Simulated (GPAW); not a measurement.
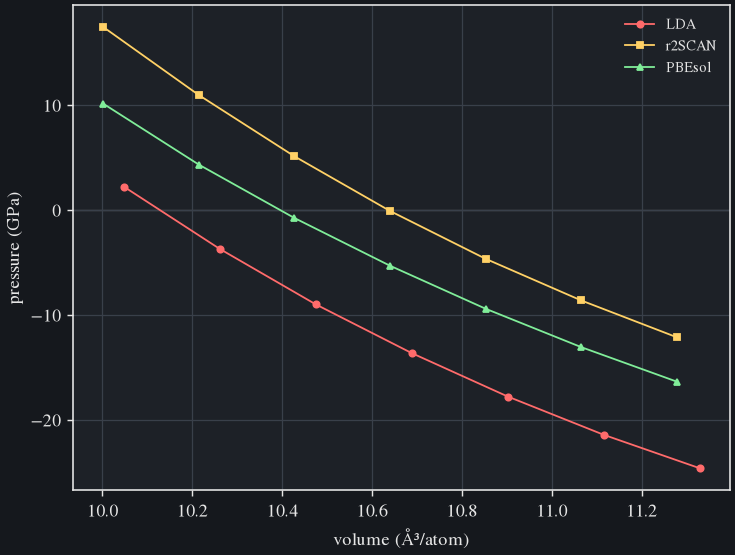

Pressure against volume, with one curve for each functional, for Co (space group P6_3/mmc).

Settings that differ: LDA: k mesh 8×8×3, potentials GPAW-PAW-data-sets-(gpaw-data-1.2.1); r2SCAN: k mesh 10×10×6, potentials GPAW-PAW-data-sets-(gpaw-data-1.2.1); PBEsol: k mesh 12×12×7, potentials PAW-data-sets-made-by gpaw-setup-for-the-functional.

The fitted equilibrium volumes, smallest first, are LDA 10.179, PBEsol 10.464, r2SCAN 10.703 Å³/atom. The fitted bulk moduli, smallest first, are PBEsol 234.8, r2SCAN 235.3, LDA 281.9 GPa. For LDA, the pressure falls from 2.22 GPa at volume 10.05 Å³/atom to −24.64 GPa at 11.33 Å³/atom, and changes sign near 10.13 Å³/atom. For r2SCAN, the pressure falls from 17.43 GPa at volume 10.00 Å³/atom to −12.15 GPa at 11.28 Å³/atom, and changes sign near 10.64 Å³/atom. For PBEsol, the pressure falls from 10.12 GPa at volume 10.00 Å³/atom to −16.38 GPa at 11.28 Å³/atom, and changes sign near 10.39 Å³/atom.

Method: PAW DFT in plane waves, on a grid or in atomic orbitals, collinear spins; energies at scaled volumes of the given cell, shape and fractions fixed, counted from the fit's minimum, third-order Birch-Murnaghan fit (GPAW 26.7.0). All runs: collinear spin.

- occupations: Fermi–Dirac
- smearing width: 0.05 eV
- wave cutoff: 600 eV

Limits of the calculation: coarse k mesh (LDA); the fit and the printed pressures may not fully agree, or the minimum may lie near the end of the range (r2SCAN); the atomic fractions, and in a volume scan the shape, are frozen while scaling, which makes layered, chain and framework solids too stiff.

Wall times: r2SCAN equation of state (2 atoms), 3.8 min on 4 MPI ranks of Arm Neoverse V2; PBEsol equation of state (2 atoms), 6.6 min on one thread of Intel Xeon Platinum 8375C (Ice Lake); LDA equation of state (4 atoms), 9.4 min on one thread of Arm Neoverse V1. The times give a sense of scale, and aren't a controlled comparison. The hosts were shared with other jobs, which can slow a run.
